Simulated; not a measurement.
# Calculations on Zn

## 1. Relaxation

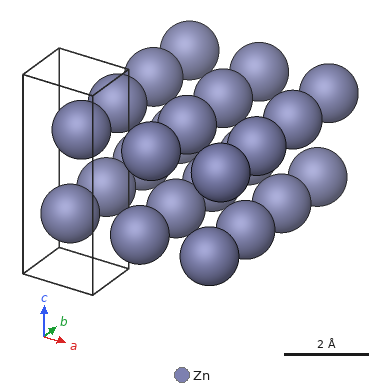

Crystalline Zn (set up in P6_3/mmc), before the relaxation. The picture is a spheres-only view of the cell of the calculation, repeated 3 × 4 × 1 with one cell outlined, seen slightly off an axis.

Case: relaxed at 3 GPa.

Level of theory: DFT r2SCAN, scalar-relativistic, plane waves, PAW.

Input file:
```yaml
crystal:
  lattice:
    - [2.5708063511, 0.0, 0.0]
    - [-1.2854031755, 2.2263836083, 0.0]
    - [0.0, 0.0, 4.9436839106]
  atoms:
    - { symbol: Zn, position: [0.3333333333, 0.6666666667, 0.25] }
    - { symbol: Zn, position: [0.6666666667, 0.3333333333, 0.75] }
basis:
  ecutwfc: 500
kpoints:
  mp_grid: { grid: [18, 18, 8] }
hamiltonian:
  xc: r2scan
scf:
  occupations: { method: gaussian, width: 0.1 }
output:
  forces: true
  stress: true
  eigenvalues: true
relax:
  adjacent_minimum: "off"
  f_tol: 0.008
  max_steps: 50
  cell: { stress_tol: 0.08, p_target: 3.0 }
```

Command:
```bash
dft run input.yaml --threads 1 --pin off --max-ram 2560MiB --backend cpu --events-out ev --progress --plain --runs-dir out
```

Predict the outcome.

Answer. No atom moves by more than 0.005 Å relative to the cell. The volume changes by −1.4 %, with a = b 2.571 → 2.590 Å (+0.7 %), c 4.944 → 4.804 Å (−2.8 %). Near-neighbour distances that change, for instance: Zn1–Zn2 2.883 → 2.829 Å, Zn1–Zn1 2.571 → 2.590 Å. The space group stays P6_3/mmc (No. 194). The energy rises by 1.7 meV per atom in 2 accepted moves (4 points after the start). With the target pressure of 3 GPa, the enthalpy E + pV changes by −2.0 meV per atom. All forces vanish by symmetry, so only the cell relaxes. Pressure: 2.74 GPa at the start and 2.96 GPa at the end. The line search rejected the trial step at point 2 of the run, counted from 0. At 1 point the geometry stayed and the basis and grid were re-selected for the new cell (energy shift of less than 0.05 meV per atom at most each time). The run took 63 s on 1 thread of Arm Neoverse V1, with other jobs on the host, peak memory 0.45 GiB.

Step by step:

```csv
step,"E − E(0), meV/atom","pressure, GPa","volume, Å³/atom",note
0,0.00,2.74,14.148,
1,0.76,3.05,14.060,
2,3.80,2.34,13.938,rejected
3,1.66,2.97,13.952,
4,1.70,2.96,13.952,"same geometry, new basis"
```

The end point in the same view:

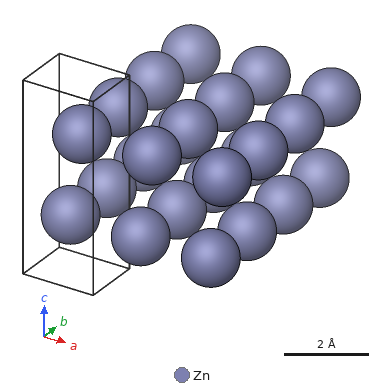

## 2. Relaxation

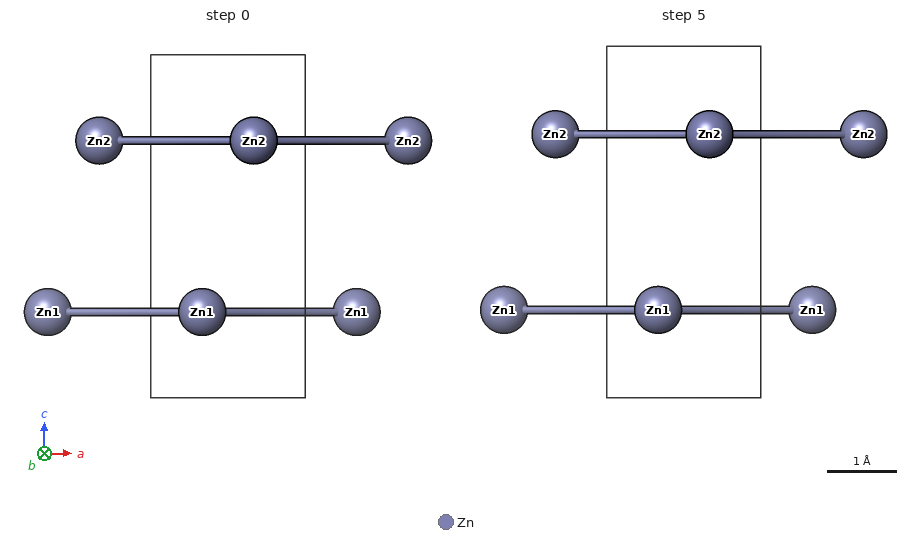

The structure of solid Zn (set up in P6_3/mmc) before (left) and after (right) a relaxation, at one scale.

The picture is a ball-and-stick view of the cell of the calculation, seen along the b axis.

Case: relaxed at -3 GPa.

These are results of an electronic-structure code, DFT r2SCAN, scalar-relativistic, plane waves, PAW, not measurements. Settings: plane-wave cutoff 500 eV; k-point mesh 18 × 18 × 8; occupations gaussian; smearing width 0.1 eV; target pressure -3 GPa; no spin polarisation; cell and atoms relaxed; force threshold 0.008 eV/Å; at most 50 steps.

**Describe what moved and what it gained.**

The atoms keep their places relative to the cell (all moves are under 0.005 Å). The volume changes by +2.0 %, with a = b 2.620 → 2.614 Å (−0.2 %), c 5.038 → 5.163 Å (+2.5 %). Some distances before and after: Zn1–Zn1 2.620 → 2.614 Å. The space group stays P6_3/mmc (No. 194). The energy rises by 3.7 meV per atom in 3 accepted moves (5 points after the start). With the target pressure of -3 GPa, the enthalpy E + pV changes by −2.0 meV per atom. All forces vanish by symmetry, so only the cell relaxes. Pressure: −2.38 GPa at the start and −3.03 GPa at the end. The line search rejected the trial step at point 2 of the run, counted from 0. At 1 point the geometry stayed and the basis and grid were re-selected for the new cell (energy shift of 0.1 meV per atom at most each time). Cost: 72 s on 1 thread of Arm Neoverse V1 (shared host), peak memory 0.45 GiB.

## 3. A change

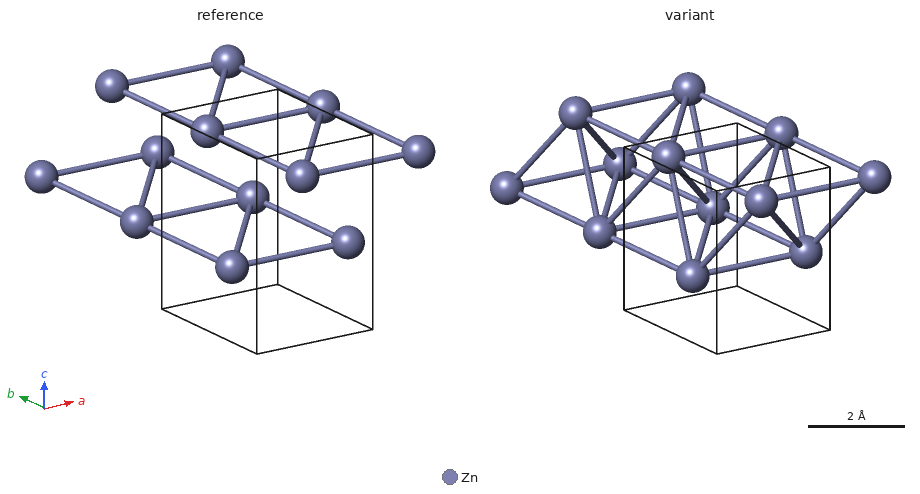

Left: solid Zn (set up in P6_3/mmc). Right: the same structure after one change, at the same scale. The picture is a ball-and-stick view of the cell of the calculation, repeated 2 × 3 × 1 with one cell outlined, seen from a free direction.

All numbers below come from DFT r2SCAN, scalar-relativistic, plane waves, PAW. Settings: plane-wave cutoff 500 eV; occupations gaussian; smearing width 0.1 eV; no spin polarisation. The k-mesh is chosen for each cell (18×18×8, 18×18×10).

The crystal is put under a hydrostatic pressure of 30 GPa. Cell and atoms are relaxed at that pressure.

> And its effect?

Energy change: +203 meV per atom. (The two runs use different k-meshes.) Pressure: 0.0 GPa before, 30.0 GPa after. The volume changes by −20.5 %, with a = b 2.595 → 2.532 Å (−2.5 %), c 4.991 → 4.171 Å (−16.4 %). No atom moves by more than 0.005 Å relative to the cell. Some distances before and after: Zn–Zn 2.911 → 2.547 Å, Zn–Zn 2.595 → 2.532 Å. The space group stays P6_3/mmc (No. 194).
